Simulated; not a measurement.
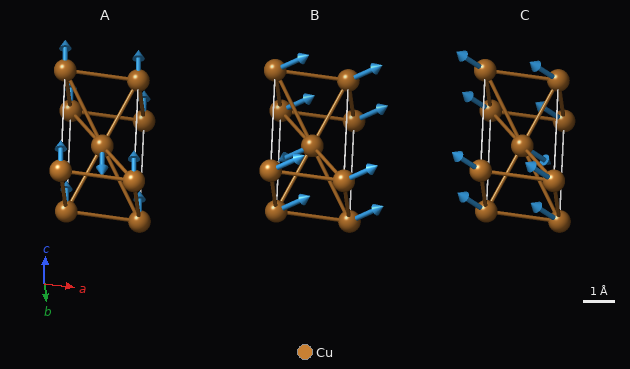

Three modes of a crystal of Cu at the zone centre of a doubled cell, in no order. Displacements are drawn as blue arrows; their common scale and sign are arbitrary. A ball-and-stick model of the cell of the calculation, seen from a free direction.

These are results of DFT PBEsol, scalar-relativistic, plane waves, PAW, not measurements. (plane-wave cutoff 420 eV; k-point mesh 20 × 20 × 12; occupations gaussian; smearing width 0.15 eV; no spin polarisation)

Question: Order them from the lowest to the highest frequency (imaginary ones first).

Answer: C (38 cm⁻¹), B (177 cm⁻¹), A (257 cm⁻¹). C, non-degenerate: All motion is along [1 1 0] of the drawn cell; atoms of one kind move against one another, with no net shift of their sublattice. B, non-degenerate: All motion is along [1 −1 0] of the drawn cell; atoms of one kind move against one another, with no net shift of their sublattice. A, non-degenerate: All motion is along c of the drawn cell; atoms of one kind move against one another, with no net shift of their sublattice. The crystal is metallic in this run.

Run time: the PBEsol phonon run behind this needed 98 s of wall time on 2 threads of Intel Xeon Platinum 8488C (Sapphire Rapids), with a peak memory of 1.7 GiB. The command was `dft run input.yaml --threads 2 --pin off --max-ram 5120MiB --backend cpu --events-out ev --progress --plain --runs-dir out`. The host was shared, so the time is rough. The program was a development build.
